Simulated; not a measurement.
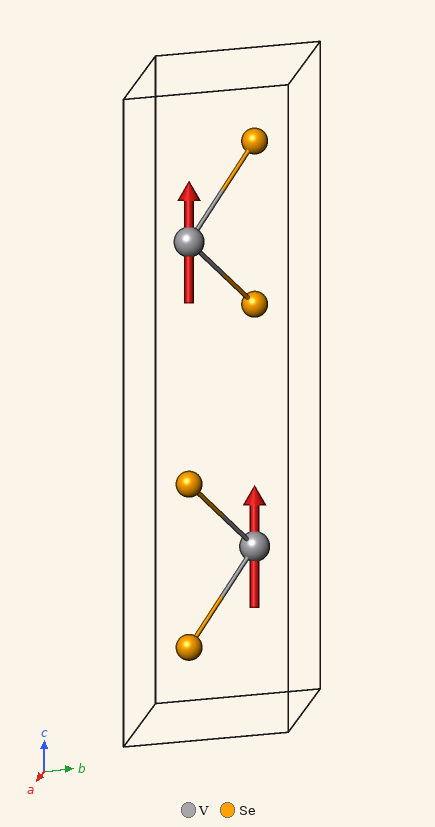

The crystal in a ball-and-stick representation, seen slightly off an axis. Thin lines show the simulation cell, with boundary atoms drawn in all their periodic places. Arrows are the site magnetic moments above 0.25 μB (those induced on non-metal atoms are left out); longer means larger, and red and blue are up and down (without spin-orbit coupling the axis itself is arbitrary).

This is the state reached for VSe2. Setup: DFT PBEsol, scalar-relativistic, plane waves, PAW; E_cut = 420 eV, Brillouin-zone sampling on a 12×12×4 mesh, Gaussian smearing of 0.1 eV, collinear spins.

### What do the arrows say about the order?

Ferromagnetic (within this cell). Site moments: 2 V +0.7 μB. The net spin moment of the whole cell is 1.6 μB.

Provenance: a structure listed in the Materials Project, with elements exchanged, so it need not be a known form of the compound. It is drawn as it came out of a relaxation with DFT PBEsol, scalar-relativistic, plane waves, PAW.

The PBEsol cell relaxation behind this (6 atoms in its input) took 2 min of wall time on one thread of Intel Xeon 6975P-C (Granite Rapids), with a peak memory of 0.83 GiB. The host was shared, so the time is rough. The program was a development build.
